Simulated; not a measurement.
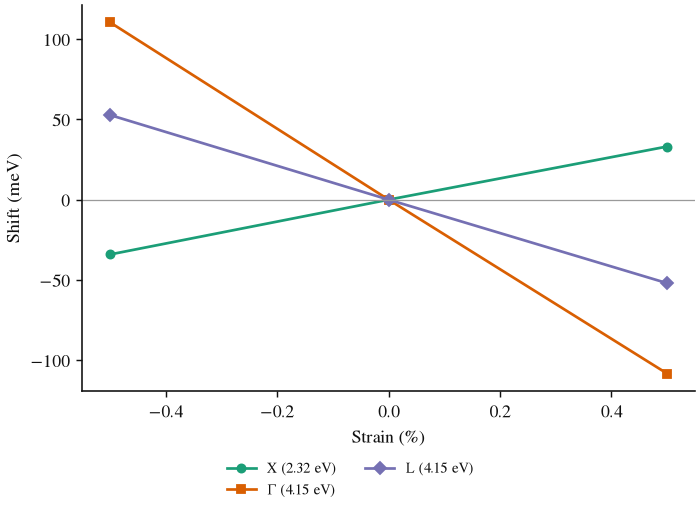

Shifts of the lowest conduction level at the points named, against the centre of the valence top at Γ (unstrained energies in the legend).

System: zincblende BeSe, space group F-43m, 2 atoms in the primitive cell, in a cell relaxed beforehand; cubic a = 5.128 Å. Here all lengths are changed by ±0.5 %, and the atoms are carried along without relaxing. PBEsol, all-electron LAPW, spin-orbit coupling, no magnetisation, 8×8×8 k mesh, fixed occupations.

Q: How fast does each conduction level move?

A: For each 1 % of strain: +67 meV at X, −219 meV at Γ and −105 meV at L. Over dlnV = 3 % that gives deformation potentials of +2.2 eV at X, −7.3 eV at Γ and −3.5 eV at L, against the valence top.

LDA, GGA and most meta-GGA functionals understate gaps.

Time and hardware: 3 timed runs behind this (inputs of 2 atoms) needed 51 to 55 s of wall time each, on one thread of Arm Neoverse V1. The hosts were shared, and the program was a development build.
